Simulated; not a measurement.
System: SrPd₂.

Space group Fd-3m; the calculation finds a residual pressure of about 4 GPa at this fixed cell.

Input

```
crystal:
  lattice:
    - [0.0, 3.913, 3.913]
    - [3.913, 0.0, 3.913]
    - [3.913, 3.913, 0.0]
  atoms:
    - { symbol: Sr, position: [0.0, 0.0, 0.0] }
    - { symbol: Sr, position: [0.25, 0.25, 0.25] }
    - { symbol: Pd, position: [0.625, 0.625, 0.625] }
    - { symbol: Pd, position: [0.125, 0.625, 0.625] }
    - { symbol: Pd, position: [0.625, 0.625, 0.125] }
    - { symbol: Pd, position: [0.625, 0.125, 0.625] }
basis:
  ecutwfc: 420
  fft_grid_basis: typed
kpoints:
  mp_grid: { grid: [8, 8, 8] }
hamiltonian:
  xc: pbe
  pseudopotentials: { kind: paw }
scf:
  occupations: { method: gaussian, width: 0.05 }
output:
  forces: true
  stress: true
  eigenvalues: true
  bader: true
  write_density: true
  volumetric_format: npy
  elf: true
```

Launched as:

```sh
dft run input.yaml --threads 2 --pin off --max-ram 4096MiB --backend cpu --events-out ev --progress --plain --runs-dir out
```

The picture shows the conventional cell (a = 7.83 Å, b = 7.83 Å, c = 7.83 Å, α = 90.00°, β = 90.00°, γ = 90.00°).

Level of theory: DFT PBE, scalar-relativistic, plane waves, PAW.

How does the converged density differ from a superposition of free atoms?

Pd–Pd (2.77 Å): Δρ is +0.05 e/Å³ at the midpoint. Pd–Sr (3.24 Å): Δρ is +0.017 e/Å³ at the midpoint. Sr–Sr (3.39 Å): Δρ is −0.03 e/Å³ at the midpoint. Over the whole cell, outside the masked cores, the largest gain, 0.07 e/Å³, lies 1.7 Å from a palladium nucleus, and the largest loss lies at the edge of the masked core of Pd. In all about 0.31 e an atom is rearranged against the free atoms.

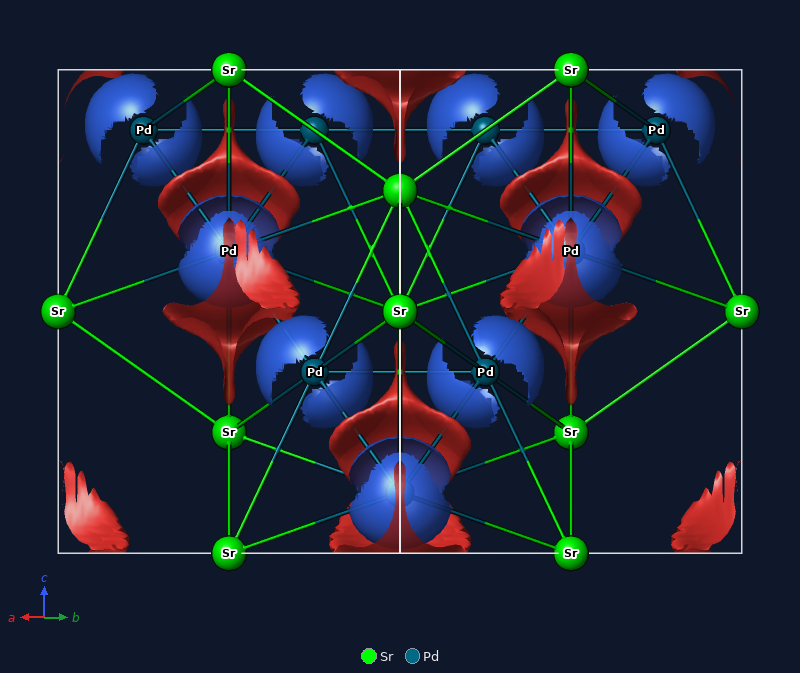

Computed deformation density: red surfaces at +0.05 and blue ones at −0.05 e/Å³, in the conventional cell seen along [110] (the regions close to the nuclei are left out).

Cores are masked to 1.0 Å (Sr) and 0.9 Å (Pd).

Core electrons are frozen (PAW), so the fields are smoothed inside the atomic spheres.

Run time: 27 s on 2 threads of Arm Neoverse N1, with other jobs on the host, peak memory 0.47 GiB.
